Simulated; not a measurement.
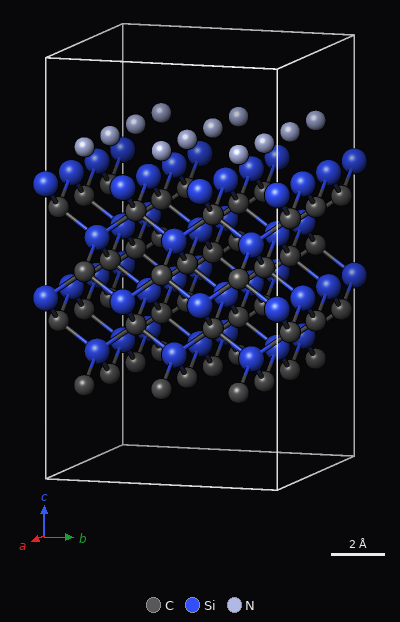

**Figure 1.** The input geometry (ball-and-stick view of the 3 × 3 repeat of the cell, with the vacuum cut short, seen slightly off an axis).

# Single-point calculation, with input and output: Si₄C₄N (part 1 of 2)

System: Si₄C₄N (slab, 9 atoms in the cell).
Method: DFT PBEsol, scalar-relativistic, plane waves, PAW, spin-polarised.

The structure derives from an entry of the Crystallography Open Database. It belongs to a series of runs on one base structure; here: N lifted by +0.70 A from its best place. Figures and captions count atoms from 1; the log counts them from 0 in places.

What the program printed:
```
Engine: dft, x86_64-unknown-linux-gnu
Pseudopotentials: kind: paw
Pseudopotential: C, paw, valence charge 4, recommended cutoff 420 eV (normal), C.paw
Pseudopotential: Si, paw, valence charge 4, recommended cutoff 420 eV (normal), Si.paw
Pseudopotential: N, paw, valence charge 5, recommended cutoff 420 eV (normal), N.paw
Functional definition: PBEsol
  exchange = pbesol_x
  correlation = pbesol_c
Crystal: 9 atoms, lattice volume = 252.669 Å³
Basis set: ecut = 420 eV, 4985 PW (Γ), exchange–correlation on 48×48×360 points (8 copies of the dense FFT grid, shifted against one another)
Bands: 29, of which v1, the nominal top of the filled ones, is band 19 counted from 1 (18 counted from 0)
Symmetry: 4 space group operations
k-points: 25 of 81
Non-local potential: C, projectors of the file, l = 0: 2, l = 1: 2, l = 2: 1
Non-local potential: Si, projectors of the file, l = 0: 2, l = 1: 2, l = 2: 2
Non-local potential: N, projectors of the file, l = 0: 2, l = 1: 2, l = 2: 1
PAW form: soft (Blöchl's): semilocal exchange-correlation on the pseudo side does not see the compensation charge
PAW frozen core: C, regenerated for the run's functional, and the local potential with it (the file was generated under x = pbe(κ = 0.804, μ = 0.2195149727645171), c = pbe(β = 0.06672455060314922))
PAW frozen core: Si, regenerated for the run's functional, and the local potential with it (the file was generated under x = pbe(κ = 0.804, μ = 0.2195149727645171), c = pbe(β = 0.06672455060314922))
PAW frozen core: N, regenerated for the run's functional, and the local potential with it (the file was generated under x = pbe(κ = 0.804, μ = 0.2195149727645171), c = pbe(β = 0.06672455060314922))
PAW one-centre angular grid: C, 110 points (default); XC on 64 Gauss nodes
PAW one-centre angular grid: Si, 110 points (default); XC on 64 Gauss nodes
PAW one-centre angular grid: N, 110 points (default); XC on 64 Gauss nodes
Initial density: superposition of atomic densities (neutral atoms: chi_scale 0, normalization atom)
Starting moments: Σ|m| = 3 μB on 1 of 9 sites
Initial wavefunctions: pseudopotential atomic-orbital guess
Functional: x = pbesol(κ = 0.804, μ = 0.12345679012345678), c = pbesol(β = 0.046)
SCF iter   1: F=—  HF=-3850.503928 eV  |F-HF|=—  |Δ(HF+E_count)|=         —  Δρ=4.53e-2 (↑4.53e-2 ↓4.30e-2)  dr2=5.38e1  dr2_m=5.76e-1  M=1.888 μB ∫|m|=2.110 μB  β_m=0.30  ethr=3.10e-3  p=-0.000 e·Å  D=-6.47e-8 V/Å  ΔV_dip=0.00 eV  dr2_dipole=1.76e1  V_vac-E_F(+/−)=8.37/8.37 eV  ⟨swp⟩=9.5  Hψ=9670  notcnv=0  defer=17
efield: sawtooth ramp at fractional position 0.9706 (placed from the atoms, in the widest stretch of the axis that holds none; the zero of the levels goes with the place), width 0.0400; the density the first Hamiltonian is built on has a dipole p = -0.000 e·Å; the dipole correction subtracts the counter field D = -6.47e-8 V/Å, which shifts the + side's vacuum level by +0.00 eV against the − side's; the planar-averaged density in the ramp window peaks in size at 5.9e-8 e/Å³
preconditioner: auto → LDOS  [metal: Δε(μ)=0.040 eV  Ē_g=11.732 eV  σ=0.050 eV  W_gap=0.43  n_scr=16 (ndim 8)  ℏωp=14.2 eV  f_vac=0.540  D(μ)=2.57/eV (n_scr^D=10)]
spin=Collinear: LDOS preconditioning applied to the charge; magnetization (m = ρ↑ − ρ↓) channel mixes plain (no charge-response kernel on spin).
SCF iter   2: F=—  HF=-3846.264449 eV  |F-HF|=—  |Δ(HF+E_count)|=    4.24e0  Δρ=3.13e-2 (↑2.59e-2 ↓3.13e-2)  dr2=5.92e0  dr2_m=8.71e-1  M=1.076 μB ∫|m|=1.701 μB  β_m=0.30  ethr=3.10e-3  p=0.048 e·Å  D=3.44e-2 V/Å  ΔV_dip=-0.92 eV  dr2_dipole=3.83e-2  V_vac-E_F(+/−)=7.51/8.42 eV  ⟨swp⟩=3.1  Hψ=3197  notcnv=0  defer=269  κ⁻¹=1.0e0(r=1)
SCF iter   3: F=—  HF=-3845.475443 eV  |F-HF|=—  |Δ(HF+E_count)|=   7.89e-1  Δρ=2.51e-2 (↑1.70e-2 ↓2.51e-2)  dr2=5.02e0  dr2_m=6.79e-1  M=0.850 μB ∫|m|=1.485 μB  β_m=0.30  ethr=3.10e-3  p=0.044 e·Å  D=3.12e-2 V/Å  ΔV_dip=-0.83 eV  dr2_dipole=1.97e0  V_vac-E_F(+/−)=7.51/8.34 eV  ⟨swp⟩=2.4  Hψ=2770  notcnv=0  defer=268  κ⁻¹=1.0e-2(r=2)
SCF iter   4: F=—  HF=-3845.508079 eV  |F-HF|=—  |Δ(HF+E_count)|=   3.26e-2  Δρ=1.42e-2 (↑1.42e-2 ↓1.25e-2)  dr2=3.01e0  dr2_m=2.01e-1  M=1.249 μB ∫|m|=1.589 μB  β_m=0.30  ethr=3.10e-3  p=0.010 e·Å  D=6.85e-3 V/Å  ΔV_dip=-0.18 eV  dr2_dipole=8.23e-1  V_vac-E_F(+/−)=7.94/8.12 eV  ⟨swp⟩=2.9  Hψ=2373  notcnv=0  defer=258  κ⁻¹=3.0e-3(r=3)
SCF iter   5: F=—  HF=-3845.335409 eV  |F-HF|=—  |Δ(HF+E_count)|=   1.73e-1  Δρ=1.23e-2 (↑9.28e-3 ↓1.23e-2)  dr2=7.09e-1  dr2_m=2.37e-1  M=0.978 μB ∫|m|=1.394 μB  β_m=0.30  ethr=3.10e-3  p=0.013 e·Å  D=9.33e-3 V/Å  ΔV_dip=-0.25 eV  dr2_dipole=3.34e-1  V_vac-E_F(+/−)=7.78/8.03 eV  ⟨swp⟩=2.8  Hψ=2483  notcnv=0  defer=254  κ⁻¹=1.5e-3(r=4)
SCF iter   6: F=—  HF=-3845.369984 eV  |F-HF|=—  |Δ(HF+E_count)|=   3.46e-2  Δρ=8.44e-3 (↑7.01e-3 ↓8.44e-3)  dr2=2.01e-1  dr2_m=1.33e-1  M=1.008 μB ∫|m|=1.351 μB  β_m=0.30  ethr=1.92e-3  p=-0.004 e·Å  D=-2.87e-3 V/Å  ΔV_dip=0.08 eV  dr2_dipole=1.19e-1  V_vac-E_F(+/−)=7.82/7.75 eV  ⟨swp⟩=1.3  Hψ=1320  notcnv=0  defer=250  κ⁻¹=7.3e-5(r=5)
SCF iter   7: F=—  HF=-3845.407452 eV  |F-HF|=—  |Δ(HF+E_count)|=   3.75e-2  Δρ=5.75e-3 (↑5.75e-3 ↓5.67e-3)  dr2=1.69e-2  dr2_m=7.28e-2  M=1.060 μB ∫|m|=1.341 μB  β_m=1.20  ethr=5.44e-4  p=-0.017 e·Å  D=-1.24e-2 V/Å  ΔV_dip=0.33 eV  dr2_dipole=7.60e-3  V_vac-E_F(+/−)=7.90/7.57 eV  ⟨swp⟩=2.3  Hψ=2040  notcnv=0  defer=243
Mixer restart at iter 7: flushing history
spin-set hold released at iteration 7 (site moments contracting): the magnetisation degrees of freedom join the quasi-Newton model from the next iteration; the mixer history was flushed
SCF iter   8: F=—  HF=-3845.460562 eV  |F-HF|=—  |Δ(HF+E_count)|=   5.31e-2  Δρ=2.11e-3 (↑1.25e-3 ↓2.11e-3)  dr2=1.75e-1  dr2_m=3.88e-3  M=1.034 μB ∫|m|=1.235 μB  β_m=0.30  ethr=4.57e-5  p=-0.020 e·Å  D=-1.41e-2 V/Å  ΔV_dip=0.38 eV  dr2_dipole=1.03e-1  V_vac-E_F(+/−)=7.94/7.56 eV  ⟨swp⟩=3.1  Hψ=3027  notcnv=0  defer=242
density mixer auto → msr1: a metal under ldos (density of states about μ 0.97 of a free-electron gas's, 16 screened modes)
SCF iter   9: F=—  HF=-3845.459923 eV  |F-HF|=—  |Δ(HF+E_count)|=   6.39e-4  Δρ=2.69e-3 (↑1.97e-3 ↓2.69e-3)  dr2=8.85e-2  dr2_m=1.12e-2  M=1.055 μB ∫|m|=1.261 μB  β_m=0.36  ethr=4.57e-5  p=-0.023 e·Å  D=-1.67e-2 V/Å  ΔV_dip=0.44 eV  dr2_dipole=5.31e-2  V_vac-E_F(+/−)=7.98/7.54 eV  ⟨swp⟩=1.7  Hψ=1922  notcnv=0  defer=240
SCF iter  10: F=—  HF=-3845.469714 eV  |F-HF|=—  |Δ(HF+E_count)|=   9.79e-3  Δρ=2.24e-3 (↑2.24e-3 ↓1.26e-3)  dr2=1.03e-1  dr2_m=6.03e-3  M=1.200 μB ∫|m|=1.357 μB  β_m=0.61  ethr=4.57e-5  p=-0.036 e·Å  D=-2.61e-2 V/Å  ΔV_dip=0.69 eV  dr2_dipole=5.06e-2  V_vac-E_F(+/−)=8.11/7.41 eV  ⟨swp⟩=2.3  Hψ=2248  notcnv=0  defer=240
SCF iter  11: F=—  HF=-3845.476249 eV  |F-HF|=—  |Δ(HF+E_count)|=   6.54e-3  Δρ=1.69e-3 (↑1.69e-3 ↓1.01e-3)  dr2=6.24e-2  dr2_m=3.50e-3  M=1.236 μB ∫|m|=1.378 μB  β_m=0.10  ethr=4.57e-5  p=-0.038 e·Å  D=-2.70e-2 V/Å  ΔV_dip=0.72 eV  dr2_dipole=3.11e-2  V_vac-E_F(+/−)=8.11/7.39 eV  ⟨swp⟩=1.8  Hψ=1838  notcnv=0  defer=240
SCF iter  12: F=—  HF=-3845.482675 eV  |F-HF|=—  |Δ(HF+E_count)|=   6.43e-3  Δρ=1.94e-3 (↑1.94e-3 ↓1.65e-3)  dr2=4.37e-3  dr2_m=7.32e-3  M=1.339 μB ∫|m|=1.486 μB  β_m=0.59  ethr=4.57e-5  p=-0.037 e·Å  D=-2.62e-2 V/Å  ΔV_dip=0.70 eV  dr2_dipole=1.40e-3  V_vac-E_F(+/−)=8.07/7.37 eV  ⟨swp⟩=1.9  Hψ=1273  notcnv=0  defer=240
SCF iter  13: F=-3845.517275 eV  HF=-3845.506992 eV  |F-HF|=1.03e-2  |Δ(HF+E_count)|=   2.43e-2  Δρ=3.64e-3 (↑3.01e-3 ↓3.64e-3)  dr2=1.28e-2  dr2_m=2.45e-2  M=1.597 μB ∫|m|=1.703 μB  β_m=0.80  ethr=1.18e-5  p=-0.041 e·Å  D=-2.93e-2 V/Å  ΔV_dip=0.78 eV  dr2_dipole=5.58e-3  V_vac-E_F(+/−)=8.04/7.26 eV  ⟨swp⟩=2.7  Hψ=2551  notcnv=0  defer=237  recentre
SCF iter  14: F=-3845.504833 eV  HF=-3845.491566 eV  |F-HF|=1.33e-2  |Δ(HF+E_count)|=   1.54e-2  Δρ=2.53e-3 (↑2.40e-3 ↓2.53e-3)  dr2=1.40e-3  dr2_m=1.38e-2  M=1.446 μB ∫|m|=1.581 μB  β_m=0.90  ethr=1.18e-5  p=-0.037 e·Å  D=-2.65e-2 V/Å  ΔV_dip=0.71 eV  dr2_dipole=3.57e-4  V_vac-E_F(+/−)=8.05/7.35 eV  ⟨swp⟩=2.0  Hψ=2298  notcnv=0  defer=237
SCF iter  15: F=-3845.508076 eV  HF=-3845.499351 eV  |F-HF|=8.73e-3  |Δ(HF+E_count)|=   7.78e-3  Δρ=3.07e-3 (↑2.90e-3 ↓3.07e-3)  dr2=8.57e-3  dr2_m=2.04e-2  M=1.541 μB ∫|m|=1.661 μB  β_m=0.67  ethr=3.78e-6  p=-0.038 e·Å  D=-2.75e-2 V/Å  ΔV_dip=0.73 eV  dr2_dipole=4.78e-3  V_vac-E_F(+/−)=8.02/7.29 eV  ⟨swp⟩=2.0  Hψ=2062  notcnv=0  defer=237
SCF iter  16: F=-3845.493949 eV  HF=-3845.520575 eV  |F-HF|=2.66e-2  |Δ(HF+E_count)|=   2.12e-2  Δρ=3.41e-3 (↑2.67e-3 ↓3.41e-3)  dr2=3.30e-2  dr2_m=2.10e-2  M=1.649 μB ∫|m|=1.763 μB  β_m=0.52  ethr=3.78e-6  p=-0.043 e·Å  D=-3.07e-2 V/Å  ΔV_dip=0.82 eV  dr2_dipole=1.85e-2  V_vac-E_F(+/−)=7.99/7.17 eV  ⟨swp⟩=2.9  Hψ=2216  notcnv=0  defer=237  recentre
SCF iter  17: F=-3845.503581 eV  HF=-3845.516338 eV  |F-HF|=1.28e-2  |Δ(HF+E_count)|=   4.24e-3  Δρ=3.16e-3 (↑3.16e-3 ↓3.15e-3)  dr2=2.99e-2  dr2_m=2.06e-2  M=1.642 μB ∫|m|=1.766 μB  β_m=0.45  ethr=3.78e-6  p=-0.044 e·Å  D=-3.16e-2 V/Å  ΔV_dip=0.84 eV  dr2_dipole=7.02e-3  V_vac-E_F(+/−)=8.01/7.17 eV  ⟨swp⟩=3.2  Hψ=2887  notcnv=0  defer=235
SCF iter  18: F=-3845.558879 eV  HF=-3845.538890 eV  |F-HF|=2.00e-2  |Δ(HF+E_count)|=   2.26e-2  Δρ=2.97e-3 (↑2.97e-3 ↓2.87e-3)  dr2=1.75e-3  dr2_m=1.95e-2  M=1.785 μB ∫|m|=1.910 μB  β_m=0.70  ethr=3.78e-6  p=-0.055 e·Å  D=-3.91e-2 V/Å  ΔV_dip=1.04 eV  dr2_dipole=1.48e-4  V_vac-E_F(+/−)=8.08/7.04 eV  ⟨swp⟩=3.2  Hψ=3040  notcnv=0  defer=235
SCF iter  19: F=-3845.565782 eV  HF=-3845.578093 eV  |F-HF|=1.23e-2  |Δ(HF+E_count)|=   3.92e-2  Δρ=1.60e-3 (↑1.60e-3 ↓1.14e-3)  dr2=1.32e-2  dr2_m=3.71e-3  M=1.887 μB ∫|m|=2.027 μB  β_m=0.91  ethr=3.78e-6  p=-0.070 e·Å  D=-5.02e-2 V/Å  ΔV_dip=1.34 eV  dr2_dipole=5.19e-3  V_vac-E_F(+/−)=8.05/6.72 eV  ⟨swp⟩=3.2  Hψ=3545  notcnv=0  defer=237
SCF iter  20: F=-3845.523851 eV  HF=-3845.519628 eV  |F-HF|=4.22e-3  |Δ(HF+E_count)|=   5.85e-2  Δρ=3.09e-3 (↑3.09e-3 ↓2.95e-3)  dr2=1.57e-2  dr2_m=1.94e-2  M=1.635 μB ∫|m|=1.763 μB  β_m=0.91  ethr=3.78e-6  p=-0.047 e·Å  D=-3.34e-2 V/Å  ΔV_dip=0.89 eV  dr2_dipole=3.52e-3  V_vac-E_F(+/−)=8.07/7.18 eV  ⟨swp⟩=4.2  Hψ=3989  notcnv=0  defer=236  recentre
SCF iter  21: F=-3845.582984 eV  HF=-3845.583919 eV  |F-HF|=9.35e-4  |Δ(HF+E_count)|=   6.43e-2  Δρ=5.69e-4 (↑4.36e-4 ↓5.69e-4)  dr2=1.27e-3  dr2_m=5.13e-4  M=1.887 μB ∫|m|=2.026 μB  β_m=0.83  ethr=3.78e-6  p=-0.072 e·Å  D=-5.14e-2 V/Å  ΔV_dip=1.37 eV  dr2_dipole=4.31e-4  V_vac-E_F(+/−)=8.05/6.68 eV  ⟨swp⟩=4.3  Hψ=4011  notcnv=0  defer=239
SCF iter  22: F=-3845.582093 eV  HF=-3845.584358 eV  |F-HF|=2.27e-3  |Δ(HF+E_count)|=   4.38e-4  Δρ=2.31e-4 (↑1.44e-4 ↓2.31e-4)  dr2=1.53e-3  dr2_m=5.13e-5  M=1.888 μB ∫|m|=2.029 μB  β_m=0.85  ethr=3.43e-6  p=-0.075 e·Å  D=-5.39e-2 V/Å  ΔV_dip=1.43 eV  dr2_dipole=8.56e-4  V_vac-E_F(+/−)=8.05/6.61 eV  ⟨swp⟩=2.0  Hψ=2183  notcnv=0  defer=239
SCF iter  23: F=-3845.583034 eV  HF=-3845.584413 eV  |F-HF|=1.38e-3  |Δ(HF+E_count)|=   5.48e-5  Δρ=2.37e-4 (↑1.73e-4 ↓2.37e-4)  dr2=1.08e-3  dr2_m=3.68e-5  M=1.887 μB ∫|m|=2.028 μB  β_m=0.71  ethr=3.43e-6  p=-0.076 e·Å  D=-5.42e-2 V/Å  ΔV_dip=1.44 eV  dr2_dipole=4.07e-4  V_vac-E_F(+/−)=8.05/6.61 eV  ⟨swp⟩=1.2  Hψ=1219  notcnv=0  defer=239
SCF iter  24: F=-3845.584352 eV  HF=-3845.584362 eV  |F-HF|=9.32e-6  |Δ(HF+E_count)|=   5.10e-5  Δρ=1.24e-4 (↑1.17e-4 ↓1.24e-4)  dr2=3.89e-5  dr2_m=3.06e-5  M=1.886 μB ∫|m|=2.026 μB  β_m=0.82  ethr=2.93e-6  p=-0.077 e·Å  D=-5.49e-2 V/Å  ΔV_dip=1.46 eV  dr2_dipole=1.95e-5  V_vac-E_F(+/−)=8.06/6.60 eV  ⟨swp⟩=1.6  Hψ=1309  notcnv=0  defer=239
SCF iter  25: F=-3845.584170 eV  HF=-3845.584392 eV  |F-HF|=2.22e-4  |Δ(HF+E_count)|=   3.07e-5  Δρ=1.28e-4 (↑1.28e-4 ↓8.10e-5)  dr2=1.68e-4  dr2_m=2.22e-5  M=1.885 μB ∫|m|=2.022 μB  β_m=0.82  ethr=1.05e-7  p=-0.076 e·Å  D=-5.41e-2 V/Å  ΔV_dip=1.44 eV  dr2_dipole=8.26e-5  V_vac-E_F(+/−)=8.07/6.63 eV  ⟨swp⟩=3.0  Hψ=2848  notcnv=0  defer=240
SCF iter  26: F=-3845.584421 eV  HF=-3845.584424 eV  |F-HF|=3.37e-6  |Δ(HF+E_count)|=   3.16e-5  Δρ=3.12e-5 (↑3.12e-5 ↓1.96e-5)  dr2=4.27e-6  dr2_m=1.38e-6  M=1.885 μB ∫|m|=2.024 μB  β_m=0.91  ethr=1.05e-7  p=-0.076 e·Å  D=-5.44e-2 V/Å  ΔV_dip=1.45 eV  dr2_dipole=1.54e-6  V_vac-E_F(+/−)=8.06/6.62 eV  ⟨swp⟩=2.0  Hψ=1934  notcnv=0  defer=240
SCF iter  27: F=-3845.584423 eV  HF=-3845.584426 eV  |F-HF|=2.30e-6  |Δ(HF+E_count)|=   1.68e-6  Δρ=1.59e-5 (↑1.59e-5 ↓1.37e-5)  dr2=2.12e-6  dr2_m=4.28e-7  M=1.885 μB ∫|m|=2.024 μB  β_m=0.82  ethr=1.15e-8  p=-0.076 e·Å  D=-5.45e-2 V/Å  ΔV_dip=1.45 eV  dr2_dipole=9.28e-7  V_vac-E_F(+/−)=8.06/6.61 eV  ⟨swp⟩=2.4  Hψ=2163  notcnv=0  defer=240
SCF iter  28: F=-3845.584426 eV  HF=-3845.584426 eV  |F-HF|=9.96e-8  |Δ(HF+E_count)|=   6.73e-7  Δρ=5.17e-6 (↑5.17e-6 ↓5.09e-6)  dr2=1.44e-7  dr2_m=5.20e-8  M=1.885 μB ∫|m|=2.024 μB  β_m=0.74  ethr=5.72e-9  p=-0.076 e·Å  D=-5.45e-2 V/Å  ΔV_dip=1.45 eV  dr2_dipole=5.37e-8  V_vac-E_F(+/−)=8.06/6.61 eV  ⟨swp⟩=2.3  Hψ=1910  notcnv=0  defer=240
SCF iter  29: F=-3845.584426 eV  HF=-3845.584426 eV  |F-HF|=2.33e-9  |Δ(HF+E_count)|=   8.22e-8  Δρ=1.71e-6 (↑1.71e-6 ↓1.55e-6)  dr2=9.58e-9  dr2_m=5.07e-9  M=1.885 μB ∫|m|=2.024 μB  β_m=0.72  ethr=2.70e-10  p=-0.076 e·Å  D=-5.45e-2 V/Å  ΔV_dip=1.45 eV  dr2_dipole=3.41e-10  V_vac-E_F(+/−)=8.06/6.61 eV  ⟨swp⟩=23.5  Hψ=15006  notcnv=0
iter 30 met the thresholds in force, and the SCF goes on: an eigenvalue changes by 0.58 meV, over its tolerance of 0.50 meV (output.eigenvalues, Limitations)
SCF iter  30: F=-3845.584426 eV  HF=-3845.584426 eV  |F-HF|=2.72e-9  |Δ(HF+E_count)|=   8.84e-9  Δρ=5.25e-7 (↑5.25e-7 ↓4.56e-7)  dr2=2.94e-9  dr2_m=4.91e-10  M=1.885 μB ∫|m|=2.024 μB  β_m=0.81  ethr=2.59e-11  p=-0.076 e·Å  D=-5.45e-2 V/Å  ΔV_dip=1.45 eV  dr2_dipole=1.41e-9  V_vac-E_F(+/−)=8.06/6.61 eV  ⟨swp⟩=9.8  Hψ=9122  notcnv=0
SCF iter  31: F=-3845.584426 eV  HF=-3845.584426 eV  |F-HF|=1.35e-9  |Δ(HF+E_count)|=   1.19e-9  Δρ=2.25e-7 (↑1.42e-7 ↓2.25e-7)  dr2=1.15e-9  dr2_m=5.10e-11  M=1.885 μB ∫|m|=2.024 μB  ethr=7.95e-12  p=-0.076 e·Å  D=-5.45e-2 V/Å  ΔV_dip=1.45 eV  dr2_dipole=5.86e-10  V_vac-E_F(+/−)=8.06/6.61 eV  ⟨swp⟩=6.9  Hψ=8617  notcnv=0
SCF 1 converged in 31 iterations: F = -3845.584426 eV  dr2 = 1.15e-9
  greatest PAW one-centre occupation: 0.844 electrons in one spin orbital (limit 2), on the N atom at site 8 (counted from 0), in its partial waves of l = 0
```

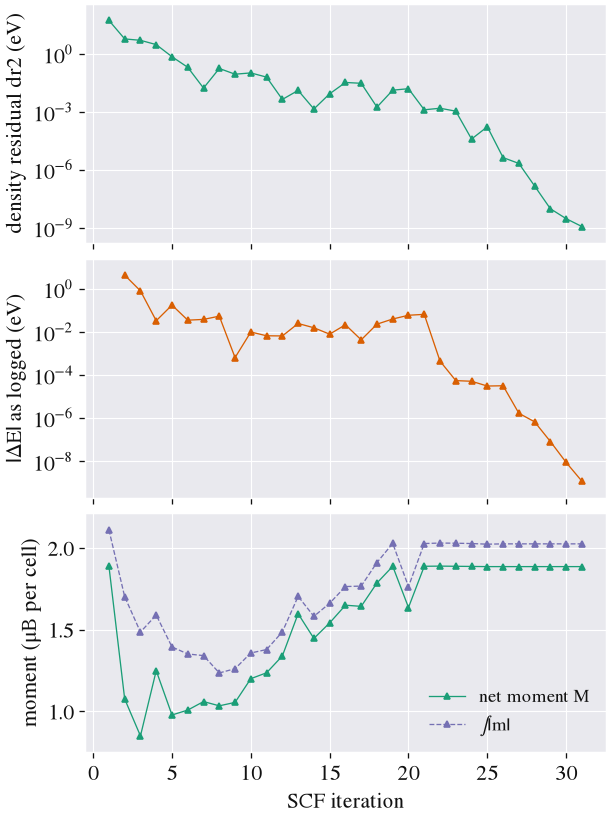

**Figure 2.** Convergence of the self-consistent field: density residual dr2, size of the energy change and magnetic moment against the SCF iteration. The residual falls unevenly and jumps up by a factor of two or more 6 times on the way down. The net moment starts and ends at 1.9 μB per cell, with excursions between 0.8 and 1.9 on the way.

Timing: the PBEsol single point behind this (9 atoms in its input) needed 57 s of wall time on 2 threads of Intel Xeon Platinum 8259CL (Skylake/Cascade Lake), with a peak memory of 0.71 GiB. The command was `dft run input.yaml --threads 2 --pin off --max-ram 5120MiB --backend cpu --events-out ev --progress --plain --runs-dir out`. The host was shared, and the program was a development build.
